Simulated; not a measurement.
System: TiSi₂, space group Cmcm (No. 63).

The given structure:
```
CELL_PARAMETERS angstrom
1.77380 -6.78034 0.00000
1.77380 6.78034 0.00000
0.00000 0.00000 3.57922
ATOMIC_POSITIONS crystal
Ti 0.89682 0.10318 0.75000
Ti 0.10318 0.89682 0.25000
Si 0.55915 0.44085 0.75000
Si 0.44085 0.55915 0.25000
Si 0.24983 0.75017 0.75000
Si 0.75017 0.24983 0.25000
```

How it was computed, with an electronic-structure code: homogeneous strain of a crystal along one Voigt pattern with engineering shear, fractional coordinates fixed, by plane-wave density functional theory with PAW datasets, free energies less that of the undisturbed cell; scalar-relativistic. Level: PBE, no spin polarisation.

- wave cutoff: 420 eV
- k mesh: 14×14×14
- occupations: Gaussian
- smearing width: 0.15 eV
- k shift: (0, 0, 0) (mesh steps)
- start: relaxed
- strain pattern: (0, 1, 0, 0, 0, 0) (xx yy zz yz xz xy with engineering shear)

What does the calculation give for the energy change against strain? The strain takes the values −0.0600, −0.0450, −0.0300, −0.0150, 0.0000, 0.0150, 0.0300, 0.0450, 0.0525, 0.0600.

The energy rises on both sides of the starting structure, which is therefore the lowest of these points. The energy change is 44.62 meV/atom at strain −0.0600 and 32.97 meV/atom at 0.0600; the lowest computed point is at strain 0.0000 (0.00 meV/atom). The slope of stress against strain at the start, which at zero pressure is the clamped-ion constant C22, is 237 GPa.

| strain | energy change (meV/atom) |
| --- | --- |
| −0.0600 | 44.62 |
| −0.0450 | 24.16 |
| −0.0300 | 10.34 |
| −0.0150 | 2.50 |
| 0.0000 | 0.00 |
| 0.0150 | 2.28 |
| 0.0300 | 8.83 |
| 0.0450 | 19.20 |
| 0.0525 | 25.68 |
| 0.0600 | 32.97 |

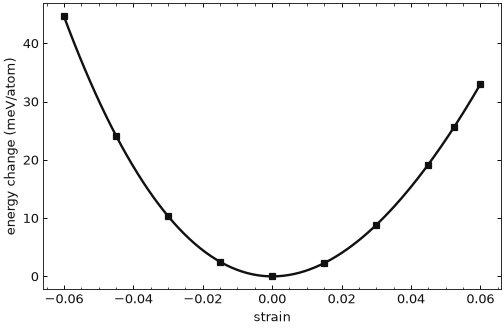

Time and hardware: 10 of the runs behind this (PBE single point; inputs of 6 atoms) took 19 to 30 s of wall time each (median 23 s), on one thread of AMD EPYC 9R45 (Zen 5). Launch command: `dft run input.yaml --threads 1 --pin off --max-ram 2560MiB --backend cpu --events-out ev --progress --plain --runs-dir out`. The hosts were shared, so the times are rough. The program was a development build.
